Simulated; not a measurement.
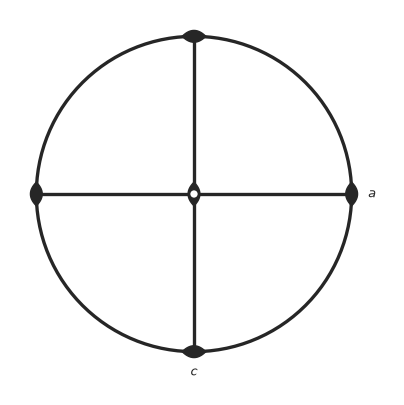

Stereographic projection: heavy lines are mirror planes (a heavy rim: a mirror in the plane of the page); lens, triangle, square and hexagon are 2-, 3-, 4- and 6-fold axes, a lens in an open square is −4, a triangle in an open hexagon −6; thin dashed diameters join the ends of axes that lie in the page; a small open circle marks inversion. The b axis points at the viewer. Computed from the symmetry operations of a computed or model structure of composition LaZn2.

### Name the crystal class.

mmm (D2h), order 8, orthorhombic system: three twofold axes, three mirror planes, an inversion centre.

### Can such a crystal be piezoelectric, pyroelectric or chiral?

It is centrosymmetric, so neither piezoelectric nor pyroelectric; it is not chiral.

Cost: the run behind this (6 atoms in its input) took 8.5 min on 2 threads (processor not recorded). The program was a development build.
